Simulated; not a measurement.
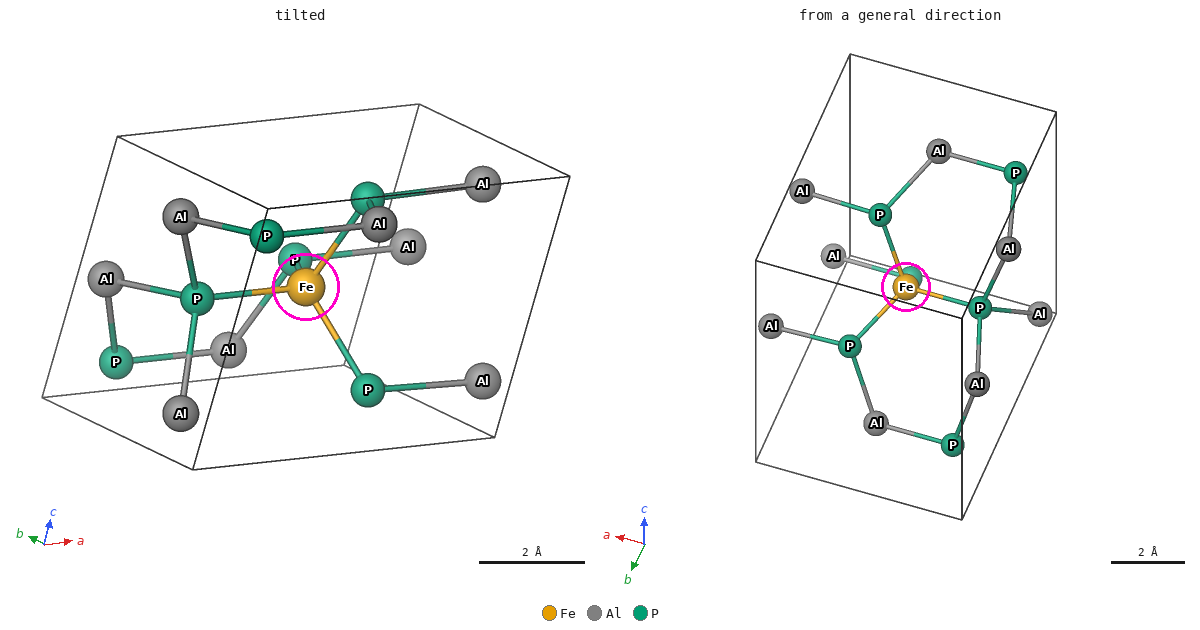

The image is a ball-and-stick drawing of a crystal, viewed slightly off an axis and from a general direction. Thin lines show the supercell, with boundary atoms drawn in all their periodic places. The host is AlP, in a cell of 12 sites, and the cell carries a charge of +1. A ring marks the defect's site.

Identify the point defect.

Iron on an aluminium site (a substitutional impurity). It is bonded to four P in a tetrahedral arrangement at about 2.3 Å.

Electronic-structure method: unnamed code, DFT PBE, scalar-relativistic, plane waves, PAW. Parameters: a kinetic-energy cutoff of 420 eV, Brillouin-zone sampling on a 2×3×3 mesh, Gaussian smearing of 0.01 eV, collinear spins.

Does the calculation give a net moment?

Yes, a net moment of 4.0 μB per cell in this solution.

The atoms were relaxed in the host's cell with DFT PBE, scalar-relativistic, plane waves, PAW.

Run time: the PBE relaxation behind this (12 atoms in its input) needed 4.1 s (wall time) on 4 threads of Intel Xeon Platinum 8581C (Emerald Rapids), with a peak memory of 0.68 GiB. The machine was shared, so the time is rough. The program was a development build.
